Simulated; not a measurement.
Start from this file.

```cif
data_structure
_symmetry_space_group_name_H-M 'P 1'
_symmetry_Int_Tables_number 1
_cell_length_a 4.9525
_cell_length_b 4.9525
_cell_length_c 4.9525
_cell_angle_alpha 90.000
_cell_angle_beta 90.000
_cell_angle_gamma 90.000
_cell_volume 121.47
loop_
_atom_site_label
_atom_site_type_symbol
_atom_site_fract_x
_atom_site_fract_y
_atom_site_fract_z
_atom_site_occupancy
Zr1 Zr 0.00000 0.00000 0.00000 1
O1 O 0.25000 0.75000 0.75000 1
O2 O 0.25000 0.25000 0.75000 1
Zr2 Zr 0.00000 0.50000 0.50000 1
O3 O 0.25000 0.25000 0.25000 1
O4 O 0.25000 0.75000 0.25000 1
Zr3 Zr 0.50000 0.00000 0.50000 1
O5 O 0.75000 0.75000 0.25000 1
O6 O 0.75000 0.25000 0.25000 1
Zr4 Zr 0.50000 0.50000 0.00000 1
O7 O 0.75000 0.25000 0.75000 1
O8 O 0.75000 0.75000 0.75000 1
```

### What does this file describe?

It has the composition ZrO$_{2}$. The structure has Fm-3m (No. 225) symmetry and a face-centred cubic lattice. It belongs to the family called fluorite (CaF₂ type). Content of the cell: 4 Zr, 8 O (Z = 4). Zr is linked to eight O in a cubic arrangement at 2.14 Å. The O atoms are each bonded to four Zr in a tetrahedral arrangement at 2.14 Å. Some metal-metal contacts may not be counted. The bonds build a three-dimensional framework.

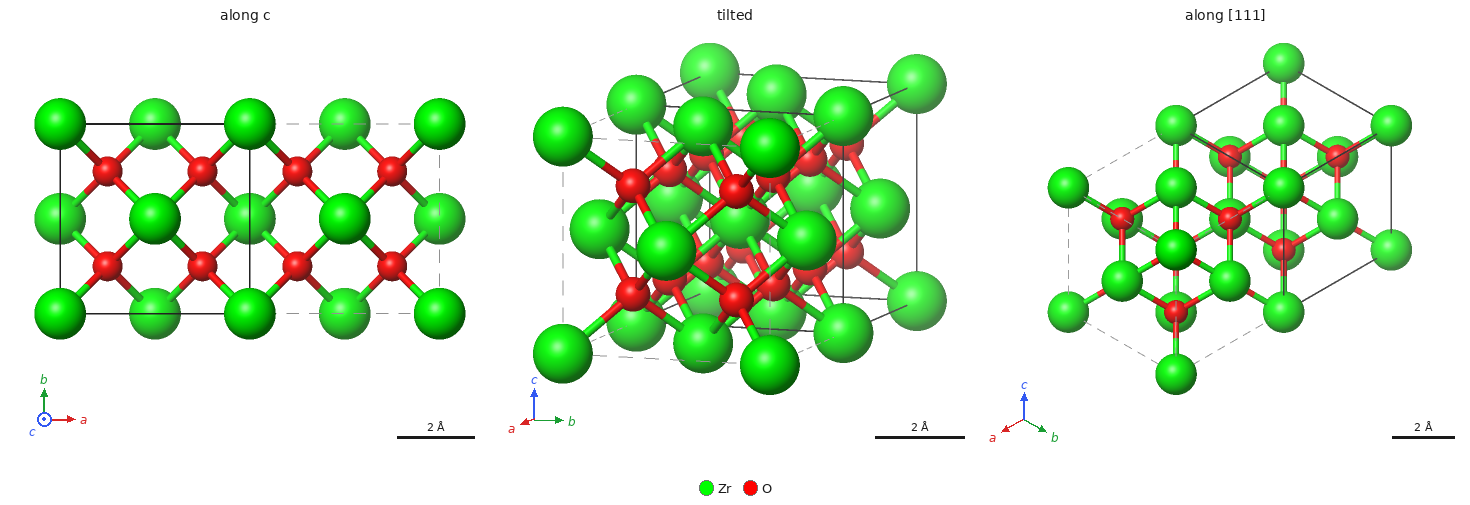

The crystal in a ball-and-stick representation, seen along the c axis, slightly off an axis and along [111]. One conventional unit cell is drawn solid; the view covers 2×1×1 cells. Colours: zirconium green, oxygen red.

The structure comes from a structure based on an entry of the Crystallography Open Database. The cell was then strained or its atoms displaced on purpose. It went into a calculation with the program.

At this level of theory the cell isn't at rest (compressed, at 28 GPa), so its distances can differ from those at equilibrium, the more so the softer the solid.

Timing: the PBE single point behind this (3 atoms in its input) took 0.38 s (wall time) on 4 threads of Intel Xeon Platinum 8488C (Sapphire Rapids), with a peak memory of 0.33 GiB. Command: `dft run input.yaml --threads 4 --pin off --max-ram 4608MiB --backend cpu --events-out ev --progress --plain --runs-dir out`. The host was shared, so the time is rough. The program was a development build.
